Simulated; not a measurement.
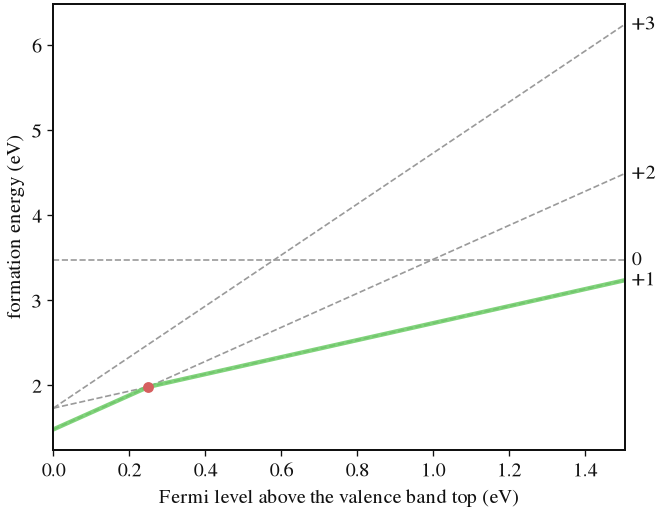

Figure. Formation energy of each charge state against the Fermi level for interstitial (added Al) in AlAs. The thick line follows the lowest charge state; the axis spans the host's computed gap.

The stable charge changes at 0.25 eV (+2/+1) above the valence band top. Of the charges run, the lowest is +2 at the valence band top, +1 at mid-gap and +1 at the conduction band bottom, 1.50 eV higher. With the Fermi level at mid-gap the formation energy is 2.5 eV against the elements' standard states.

Calculation: charge states of a point defect in a periodic supercell, each relaxed, energies over the elements' standard states with the Fermi level at the host's valence band top, point-charge and potential alignment terms added, no band filling term, levels over that top; plane waves with PAW datasets; energies extrapolated to zero smearing. Level: PBE, allowed.

- host atoms in supercell: 32
- wave cutoff: 420 eV
- k mesh: 2×2×2
- occupations: Gaussian
- smearing width: 0.01 eV
- k shift: (0.5, 0.5, 0.5) (mesh steps)
- start displacement: 0 Å
- defect kind: interstitial
- removed element: none
- added element: Al
- defect place: (0.25, 0.25, 0.25) (fraction of the host cell vector)
- host gap: 1.504 eV
- static dielectric xx yy zz: (11.56, 11.56, 11.56)

Cell as given: a = 4.050 Å, b = 4.050 Å, c = 4.050 Å, α = 60.00°, β = 60.00°, γ = 60.00°; 2 atoms.

Note: charged cell in a neutralising background; coarse k mesh; fractional moment from partly filled bands; narrow smearing for a metal; small supercell; symmetry that the supercell leaves at the site kept.

Wall-clock times: PBE single point (32 atoms), 13 s; PBE relaxation (4 runs, 33 atoms), 40 s to 2 min each. They ran on 4 threads of Arm Neoverse V1. Launch command: `dft run input.yaml --threads 4 --pin off --max-ram 6144MiB --backend cpu --events-out ev --progress --plain --runs-dir out`. Each time covers all that its run computed. The machines were shared, so the times are rough. The program was a development build.
